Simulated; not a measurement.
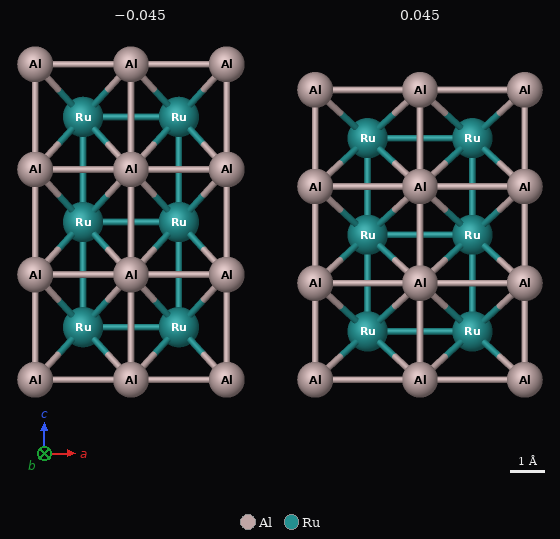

Crystalline AlRu (set up in Pm-3m), under biaxial strain in the a–b plane (c relaxed, atoms fixed by symmetry), with energies (extrapolated to zero smearing) counted from the relaxed crystal, which is the row at zero. The picture shows the first and the last member. A ball-and-stick model of the cell of the calculation, repeated 2 × 1 × 3 with one cell outlined, seen along the b axis.

Computed with an electronic-structure code: DFT PBEsol, scalar-relativistic, plane waves, PAW. Settings: plane-wave cutoff 420 eV; k-point mesh 18 × 18 × 18; occupations gaussian; smearing width 0.1 eV; no spin polarisation; force threshold 0.008 eV/Å.

```json
{"strain": "−0.045", "energy (meV/atom)": "63.38", "a (Å)": "2.842", "c (Å)": "3.121"}
{"strain": "−0.03", "energy (meV/atom)": "27.56", "a (Å)": "2.887", "c (Å)": "3.067"}
{"strain": "−0.015", "energy (meV/atom)": "6.73", "a (Å)": "2.932", "c (Å)": "3.019"}
{"strain": "0.0", "energy (meV/atom)": "0.00", "a (Å)": "2.976", "c (Å)": "2.976"}
{"strain": "0.015", "energy (meV/atom)": "6.60", "a (Å)": "3.021", "c (Å)": "2.936"}
{"strain": "0.03", "energy (meV/atom)": "?", "a (Å)": "?", "c (Å)": "?"}
{"strain": "0.045", "energy (meV/atom)": "54.42", "a (Å)": "3.110", "c (Å)": "2.868"}
```

> Estimate the missing row from the others, and compare with the calculation.

A parabola through three neighbouring rows (0.0, 0.015, 0.045) gives, with Lagrange weights, (−0.3333)(0.00) + (1.0000)(6.60) + (0.3333)(54.42) = 24.74 meV/atom. The calculation gives 25.00 meV/atom (a = 3.066 Å, c = 2.900 Å). The estimate is 0.26 meV/atom too low. From the first member to the last: Al–Al 2.842 → 3.110 Å, Ru–Ru 2.842 → 3.110 Å, Al–Al 3.121 → 2.868 Å.

The whole series:

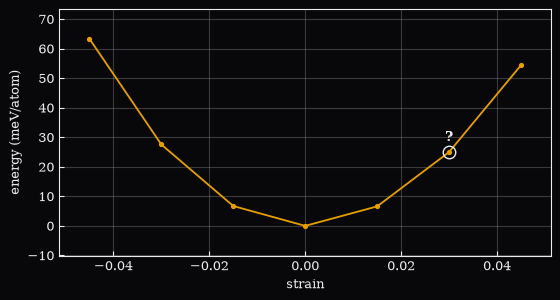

Each member starts from this one structure; whether another phase lies lower wasn't checked.

Wall-clock times with 2 atoms in the input, where recorded: PBEsol single point, 3.8 s; PBEsol cell relaxation (6 runs), 47 to 85 s each. They ran on one thread of Arm Neoverse V1. Launch command: `dft run input.yaml --threads 1 --pin off --max-ram 2560MiB --backend cpu --events-out ev --progress --plain --runs-dir out`. The times give a sense of scale, and aren't a controlled comparison. The hosts were shared, and the program was a development build.
